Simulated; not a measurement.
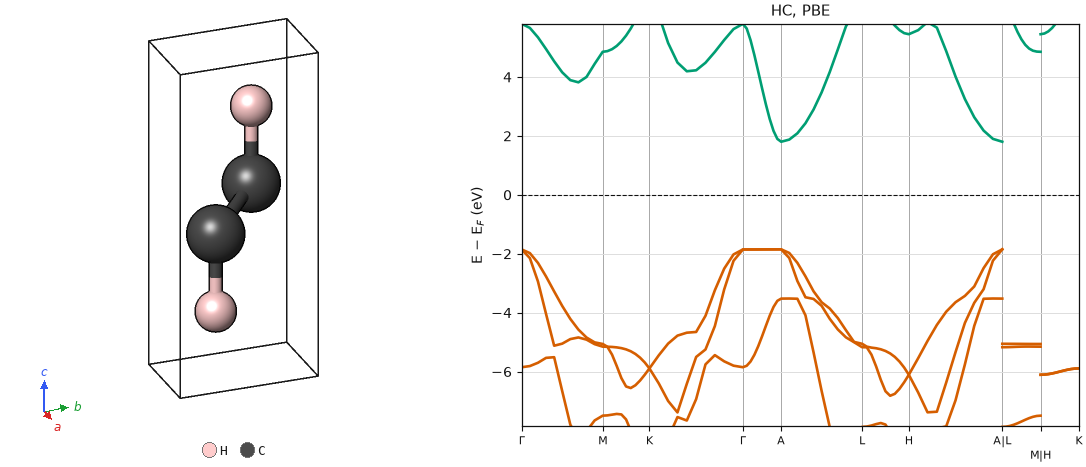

Band structure, beside the structure. Energies are counted from the Fermi level.

System: HC, space group P-3m1 (No. 164), 4 atoms in the cell.

Computed with an electronic-structure code: DFT, PBE, plane waves, PAW, no spin polarisation, 12×12×6 k mesh.

**What does the band structure say about the gap?**

A wide-gap semiconductor or insulator. The gap along this path is 3.65 eV and direct: both edges lie at A.

**What are the direct gaps at A, H and M?**

The direct gaps are 3.65 eV at A, 11.56 eV at H and 9.92 eV at M.

**How many bands meet at the valence-band top?**

Two bands meet at the valence-band top at A: it is doubly degenerate (spin aside).

Cost: the PBE band structure behind this (4 atoms in its input) took 2.2 s of wall time on 2 threads of Arm Neoverse N1, with a peak memory of 0.29 GiB. The host was shared, so the time is rough. The program was a development build.
